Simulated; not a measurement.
The calculation's input:

```
crystal:
  lattice:
    - [3.8417188846, 0.0, 0.0]
    - [-1.9208594423, 3.3270261483, 0.0]
    - [0.0, 0.0, 6.33293273]
  atoms:
    - { symbol: Ga, position: [0.3333333333, 0.6666666667, 5.449e-05] }
    - { symbol: Ga, position: [0.6666666667, 0.3333333333, 0.50005449] }
    - { symbol: P, position: [0.3333333333, 0.6666666667, 0.37394551] }
    - { symbol: P, position: [0.6666666667, 0.3333333333, 0.87394551] }
hamiltonian:
  xc: rpbe
  pseudopotentials: { kind: paw }
  dispersion: d3bj
kpoints:
  mp_grid: { grid: [8, 8, 4] }
scf:
  occupations: { method: fermi_dirac, width: 0.05 }
output:
  forces: true
  stress: true
  write_density: true
  write_potential: true
  elf: true
  volumetric_format: npy
relax:
  f_tol: 0.01
  max_steps: 40
  cell: { stress_tol: 0.05 }
```

Command:

```sh
dft run input.yaml --threads 2 --pin off --max-ram 5632MiB --backend cpu --events-out ev --progress --plain --runs-dir out
```

Below, planes, directions and counts refer to the conventional cell (a = 3.73 Å, b = 3.73 Å, c = 6.15 Å, α = 90.00°, β = 90.00°, γ = 120.00°).

The fields are those of the relaxed geometry.

Space group P6₃mc; a cell that goes back to a database of computed crystals (as listed there, or changed since), not necessarily the ambient phase.

These are results of an electronic-structure code, Kohn-Sham DFT of a periodic cell, RPBE with D3(BJ), built-in PAW, not measurements.

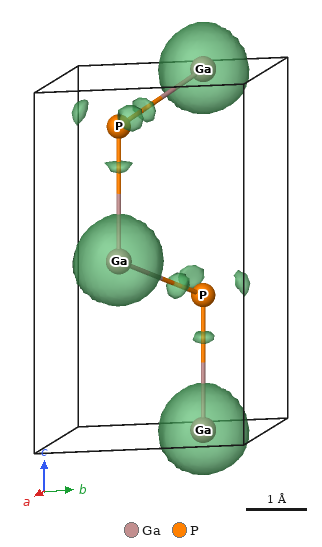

GaP. Isosurface of the valence electron density at 0.8 e/Å³ (green), seen slightly off an axis. Sticks mark near contacts.

Core electrons are frozen (PAW), and the valence fields are smoothed inside the atomic spheres.

**What does this surface tell about the bonding?**

At this value the density breaks into separate islands; it holds about 55 % of the electrons treated as valence (semicore included). It bridges none of the near contacts. It is pinched off along the shortest Ga–P (2.29 Å) contacts. On the grid the lowest density along these lines, outside the cores, is 0.59 e/Å³ (Ga–P, 2.29 Å).

**Does the calculation make it a metal, or give it a gap?**

It is gapped, with a Kohn–Sham gap of 1.5 eV at the computed k-points (the band edges may lie off the mesh, which would make the gap smaller).

Time and hardware: the RPBE+D3(BJ) cell relaxation behind this (4 atoms in its input) needed 13 s of wall time on 2 threads of Arm Neoverse V2, with a peak memory of 0.34 GiB. The host was shared with other jobs. The program was a development build.
